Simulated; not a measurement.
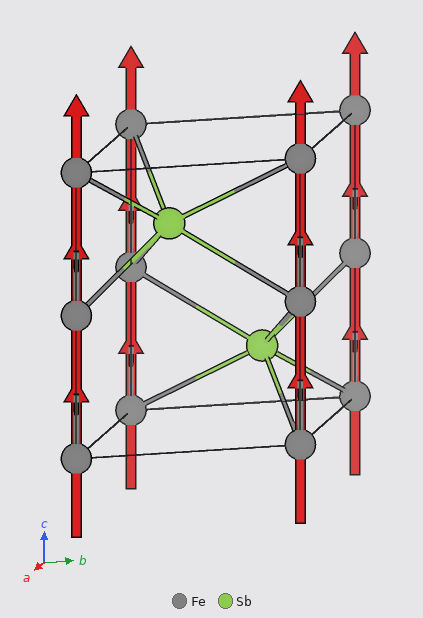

Ball-and-stick representation of a periodic structure, projected slightly off an axis. The parallelepiped is the simulation cell. Arrows are the site magnetic moments above 0.25 μB; longer means larger, and red and blue are up and down (without spin-orbit coupling the axis itself is arbitrary).

This is the state reached for FeSb. Setup: DFT PBEsol, scalar-relativistic, plane waves, PAW; a basis cut at 420 eV, k-point mesh 10×10×8, Gaussian smearing of 0.05 eV, collinear spins.

Q: How are the moments ordered?

A: Ferromagnetic (within this cell). Site moments: 2 Fe +1.2 μB. The net spin moment of the whole cell is 2.2 μB.

Its origin is a structure as deposited in the Crystallography Open Database. This is the structure after a relaxation with DFT PBEsol, scalar-relativistic, plane waves, PAW.

Cost: the PBEsol cell relaxation behind this (4 atoms in its input) took 37 s of wall time on 4 threads of Arm Neoverse V2, with a peak memory of 0.64 GiB. The host was shared, and the program was a development build.
